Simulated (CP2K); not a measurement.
## Energy of PtSe₂ along an even scaling of the cell

System: PtSe₂ (3 atoms in the cell).
Method: Kohn-Sham DFT of a periodic cell, PBEsol, GTH-PBE with UZH-TZVP basis, no spin polarisation (CP2K 2026.2).

The 6 runs differ only in the geometry, by an even scaling of the cell at fixed fractional positions. The structure derives from an entry of the Crystallography Open Database.

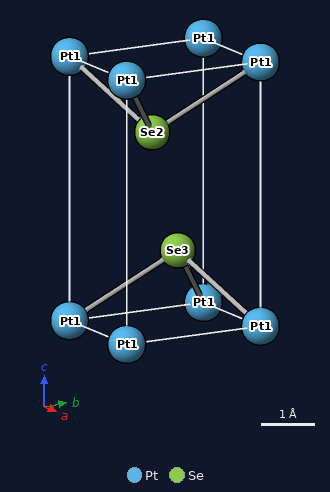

Figure 1. The structure of run 4 (ball-and-stick view of the cell of the calculation, seen slightly off an axis; atoms are numbered from 1 in the order of the input).

### Input of run 4
```
&GLOBAL
  PROJECT ptse2_eos
  RUN_TYPE ENERGY_FORCE
  PRINT_LEVEL LOW
&END GLOBAL
&FORCE_EVAL
  METHOD QS
  STRESS_TENSOR ANALYTICAL
  &DFT
    BASIS_SET_FILE_NAME BASIS_MOLOPT_UZH
    POTENTIAL_FILE_NAME POTENTIAL_UZH
    WFN_RESTART_FILE_NAME previous-RESTART.kp
    &MGRID
      CUTOFF 450
      REL_CUTOFF 60
      NGRIDS 4
    &END MGRID
    &QS
      METHOD GPW
      EPS_DEFAULT 1.0E-10
    &END QS
    &KPOINTS
      SCHEME MONKHORST-PACK 8 8 5
      GAMMA_CENTERED T
      SYMMETRY T
      SYMMETRY_BACKEND SPGLIB
    &END KPOINTS
    &SCF
      SCF_GUESS RESTART
      EPS_SCF 1.0E-6
      MAX_SCF 100
      ADDED_MOS 15
      CHOLESKY OFF
      EPS_EIGVAL 1.0E-7
      &DIAGONALIZATION ON
        ALGORITHM STANDARD
      &END DIAGONALIZATION
      &MIXING ON
        METHOD BROYDEN_MIXING
        ALPHA 0.4
        BETA 1.5
        NBUFFER 8
      &END MIXING
      &SMEAR ON
        METHOD FERMI_DIRAC
        ELECTRONIC_TEMPERATURE [K] 580.226
      &END SMEAR
    &END SCF
    &XC
      &XC_FUNCTIONAL
        &GGA_X_PBE_SOL
        &END GGA_X_PBE_SOL
        &GGA_C_PBE_SOL
        &END GGA_C_PBE_SOL
      &END XC_FUNCTIONAL
    &END XC
    &PRINT
      &KPOINTS ON
      &END KPOINTS
      &MULLIKEN ON
      &END MULLIKEN
      &MO ON
        ENERGIES T
        OCCUPATION_NUMBERS T
        &EACH
          QS_SCF 0
        &END EACH
        ADD_LAST NUMERIC
      &END MO
    &END PRINT
  &END DFT
  &SUBSYS
    &CELL
      A 3.7486629704 0.0000000000 0.0000000000
      B -1.8743314852 3.2464373626 0.0000000000
      C 0.0000000000 0.0000000000 5.0955241558
      PERIODIC XYZ
    &END CELL
    &COORD
      Pt  0.0000000000 0.0000000000 0.0000000000
      Se  1.8743314854 1.0821457874 3.8216431168
      Se  -0.0000000002 2.1642915752 1.2738810389
    &END COORD
    &KIND Pt
      BASIS_SET TZVP-MOLOPT-PBE-GTH-q18
      POTENTIAL GTH-PBE-q18
    &END KIND
    &KIND Se
      BASIS_SET TZVP-MOLOPT-PBE-GTH-q6
      POTENTIAL GTH-PBE-q6
    &END KIND
    &PRINT
      &ATOMIC_COORDINATES ON
      &END ATOMIC_COORDINATES
      &CELL ON
      &END CELL
    &END PRINT
  &END SUBSYS
  &PRINT
    &FORCES ON
    &END FORCES
    &STRESS_TENSOR ON
    &END STRESS_TENSOR
  &END PRINT
&END FORCE_EVAL
```

Command:
```bash
OMP_NUM_THREADS=1 cp2k.psmp -i ptse2_eos.inp -o ptse2_eos.out
```

Lattice vectors (Å) and fractional positions of run 4:
```
   3.748663    0.000000    0.000000
  -1.874331    3.246437    0.000000
   0.000000    0.000000    5.095524
Pt  0.000000  0.000000  0.000000
Se  0.666667  0.333333  0.750000
Se  0.333333  0.666667  0.250000
```

Run 2 differs from it as follows:
```diff
-      A 3.7486629704 0.0000000000 0.0000000000
-      B -1.8743314852 3.2464373626 0.0000000000
-      C 0.0000000000 0.0000000000 5.0955241558
+      A 3.6736695059 0.0000000000 0.0000000000
+      B -1.8368347530 3.1814911172 0.0000000000
+      C 0.0000000000 0.0000000000 4.9935862081
-      Se  1.8743314854 1.0821457874 3.8216431168
-      Se  -0.0000000002 2.1642915752 1.2738810389
+      Se  1.8368347531 1.0604970390 3.7451896561
+      Se  -0.0000000002 2.1209940782 1.2483965520
```

### Results, with one run withheld

```tsv
run	volume per atom (Å³)	free energy per atom, from the lowest run given (meV)	pressure (GPa)
1	19.049	81.19	15.00
2	19.455	?	?
3	19.860	24.61	7.64
4	20.671	1.33	1.78
5	21.076	0.00	−0.69
6	21.481	4.58	−2.89
```

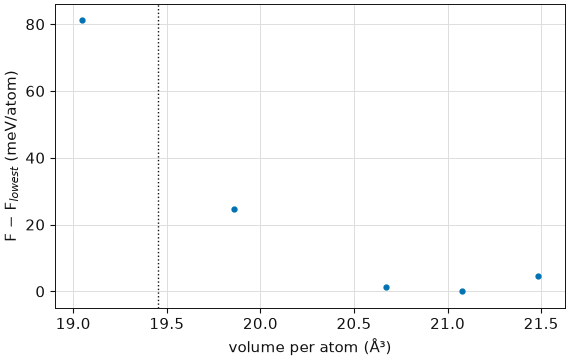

Figure 2. Free energy per atom of the runs given; the dotted line marks run 2.

What should run 2 give?

A cubic polynomial in V^(−2/3) (the Birch–Murnaghan form), fitted to the 5 runs given, misses them by under 0.01 meV per atom. With x = V^(−2/3) − 0.13396 Å⁻², it reads F = 5.9502 + 5164.8 x + 1.0835e+06 x² + 3.2815e+06 x³ (meV per atom). At run 2 it gives 48.22 meV per atom, and the run itself gives 48.26. The slope of the fit gives a pressure −dF/dV of 11.10 GPa there, and the run prints 11.11 GPa. The fit has its minimum at 20.959 Å³ per atom, where V d²F/dV² gives 125 GPa. Cell shape and fractional positions are held, so this is the stiffness under even scaling; the relaxed bulk modulus wasn't computed and can be far lower in a crystal of layers, chains or molecules like this one.

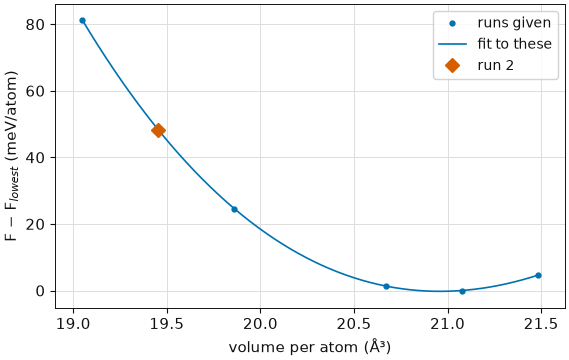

Figure 3. The fit and the withheld run.

### Some lines of the output (run 2)
```
[...]
                        Smear method:                                FERMI_DIRAC
  Step     Update method      Time    Convergence         Total energy    Change
  Fermi energy:                                                 0.33278291088896
  Total energy:                                              -138.94126543567745
  Total energy (extrapolated to T->0):                       -138.94115568603053
 MO| E(Fermi):            0.332783 a.u.          9.055484 eV
 MO| Band gap:            0.146781 a.u.          3.994122 eV
 MO| Band gap:            0.086491 a.u.          2.353550 eV
 MO| Band gap:            0.111743 a.u.          3.040687 eV
 MO| Band gap:            0.117051 a.u.          3.185128 eV
 MO| Band gap:            0.090934 a.u.          2.474442 eV
 MO| Band gap:            0.114057 a.u.          3.103644 eV
 MO| Band gap:            0.174336 a.u.          4.743924 eV
 MO| Band gap:            0.124096 a.u.          3.376827 eV
```

Notes: Spin–orbit coupling is left out, which matters for Pt.

Timing: 6 timed runs behind this (PBEsol single point; inputs of 3 atoms) needed 33 to 36 s of wall time each (median 35 s), on one thread of Intel Xeon Platinum 8488C (Sapphire Rapids). The hosts were shared, so the times are rough.
